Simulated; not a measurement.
# Ti4O (slab): what the fields show

The calculation's input:

```
crystal:
  lattice:
    - [3.2553359278, 0.0, 0.0]
    - [0.0, 3.2553359278, 0.0]
    - [0.0, 0.0, 21.6793674396]
  atoms:
    - { symbol: Ti, position: [0.5, 0.5, 0.1845072284] }
    - { symbol: Ti, position: [0.0, 0.0, 0.2595863546] }
    - { symbol: Ti, position: [0.5, 0.5, 0.3306110933] }
    - { symbol: Ti, position: [0.0, 0.0, 0.4003515077] }
    - { symbol: O, position: [0.0, 0.0, 0.5853200041], spin: 2.0 }
basis:
  ecutwfc: 420
kpoints:
  mp_grid: { grid: [8, 8, 1] }
hamiltonian:
  xc: pbe
  pseudopotentials: { kind: paw, paw: { folder: soft_1 } }
scf:
  occupations: { method: gaussian, width: 0.1 }
output:
  forces: true
  eigenvalues: true
  populations: true
  write_density: true
  write_potential: true
  elf: true
  volumetric_format: npy
magnetization:
  spin_polarized: true
efield:
  axis: 3
  dipole_correction: true
  ramp_width: 0.04
```

Launched as:

```sh
dft run input.yaml --threads 1 --pin off --max-ram 3072MiB --backend cpu --events-out ev --progress --plain --runs-dir out
```

A point of a scan over the structure, not its minimum; not relaxed (largest force 0.6 eV/Å); the SCF solution may not be the lowest one; PAW files of the earlier set (soft_1); spin-polarised.

Computed with an electronic-structure code, DFT PBE, scalar-relativistic, plane waves, PAW.

In a PAW calculation such maps are meaningful between the atoms, not at the nuclei.

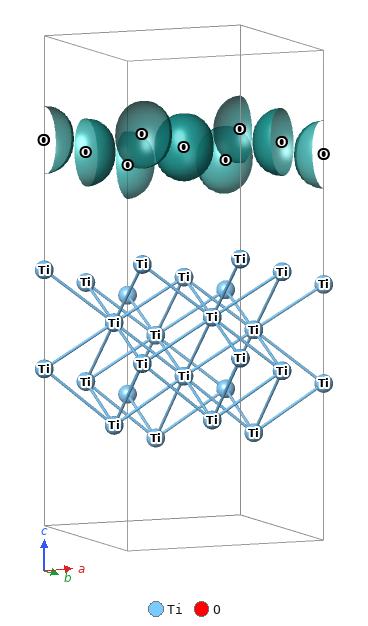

Figure 1. Isosurfaces of the magnetisation density (up minus down) at +0.08 (teal) and −0.08 e/Å³ (pink), seen at an oblique angle. Sticks mark near contacts.

Which atoms carry the moments, and with what signs?

Answer. The largest spin moments sit on O: +1.8 μB in one cell of 5 atoms, with smaller moments on other sites: Ti (up to −0.05 μB): a single local moment. The cell of the calculation (5 atoms) carries 1.8 μB of net spin moment. Only one sign reaches the isovalue.

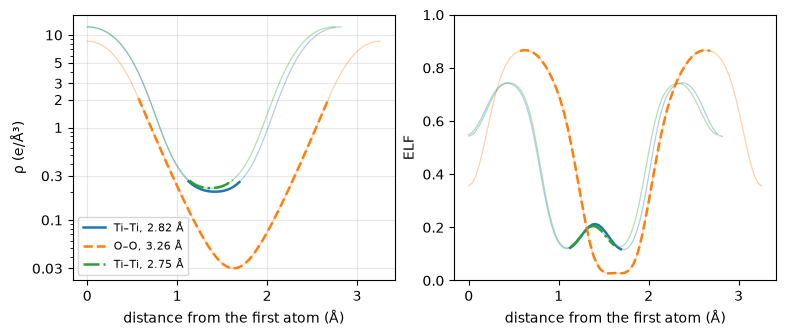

Figure 2. Valence electron density and ELF along straight lines between neighbouring atoms. Thin, pale parts lie inside the atomic spheres.

What can be read from the curves?

Answer. Ti–Ti (2.82 Å): the density is about 0.2 e/Å³ at the midpoint; the ELF is about 0.20 at the midpoint (no shared electron pair shows on this line).
O–O (3.26 Å): ρ at the midpoint is about 0.03 e/Å³; the ELF is about 0 at the midpoint: no shared electron pair shows on this line.
Ti–Ti (2.75 Å): ρ is about 0.22 e/Å³ halfway; the ELF is about 0.20 at the midpoint; no localised pair shows between them.

The PBE single point behind this (5 atoms in its input) took 57 s of wall time on one thread of Arm Neoverse V2, with a peak memory of 0.49 GiB. The host was shared, so the time is rough. The program was a development build.
